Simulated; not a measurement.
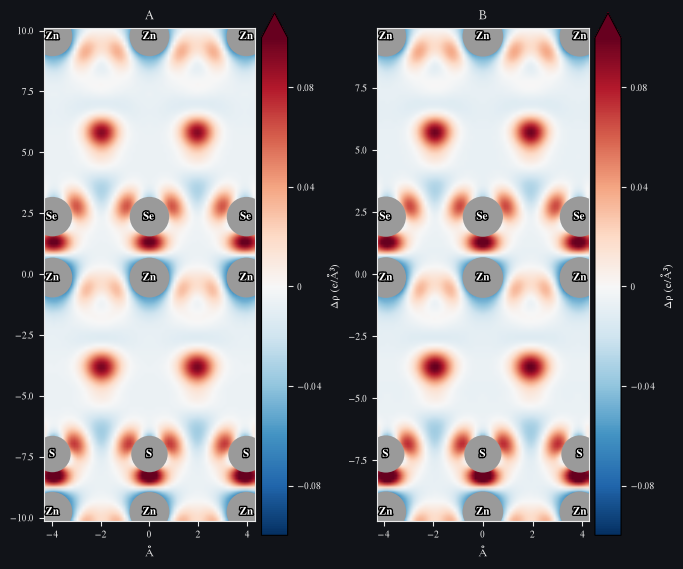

Zn₂SeS: deformation density on the (100) plane of the conventional cell at two volumes, with the same fractional coordinates and one colour scale. Grey discs cover the cores. Panel A has 106 % of the volume of panel B.

Space group R3m. The cell comes from a database of computed structures, not from a measurement.

The calculation used an electronic-structure code, DFT PBE, scalar-relativistic, plane waves, PAW.

Q: What changes between the database cell and the scaled one?

A: From B to A, S–Zn goes from 2.33 to 2.37 Å, and Δρ at its midpoint from +0.1 to +0.09 e/Å³.
- From B to A, Se–Zn goes from 2.42 to 2.47 Å, and Δρ at its midpoint from +0.1 to +0.09 e/Å³.
- The pressure is 2.3 GPa in B and −1.5 GPa in A.
- Bader charges in B: Zn +0.77 to +0.86, Se −0.75 and S −0.88 e; in A: Zn +0.78 to +0.86, Se −0.75 and S −0.89 e.
- The rearranged charge is 0.20 e an atom in B and 0.20 e in A.

Time and hardware: of two timed runs behind this (inputs of 4 atoms), the shorter needed 78 s of wall time and the longer 84 s, on one thread of Arm Neoverse V1. The hosts were shared, and the program was a development build.
